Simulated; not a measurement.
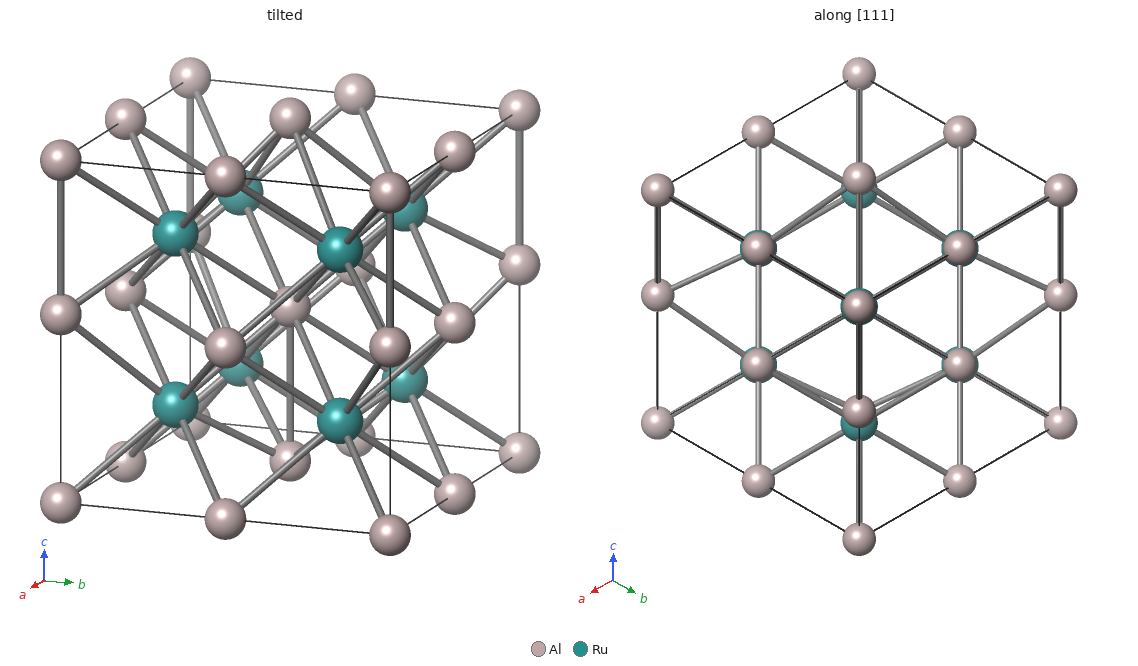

Ball-and-stick drawing of the structure, looking slightly off an axis and along [111]. The edges of the conventional unit cell are marked. Cell: a = 6.008 Å, b = 6.008 Å, c = 6.008 Å, α = 90.00°, β = 90.00°, γ = 90.00°.

What does the picture show?

Formula: AlRu. Space group: I4mm (No. 107). Lattice: body-centred tetragonal. The cell comprises 8 formula units: 8 Al, 8 Ru. Coordination numbers (contacts within bonding distance): Al 8 to 9 (mean 8.5) and Ru 8. Some metal-metal contacts may not be counted.

It derives from a structure as deposited in the Crystallography Open Database. The cell was then strained or its atoms displaced on purpose. An electronic-structure calculation with the program was run on it.

At this level of theory the cell isn't at rest (forces up to 2.6 eV/Å), so its distances can differ from those at equilibrium, the more so the softer the solid.

Timing: the PBE single point behind this (8 atoms in its input) took 91 s of wall time on one thread of Arm Neoverse V2, with a peak memory of 0.96 GiB. The host was shared, so the time is rough. The program was a development build.
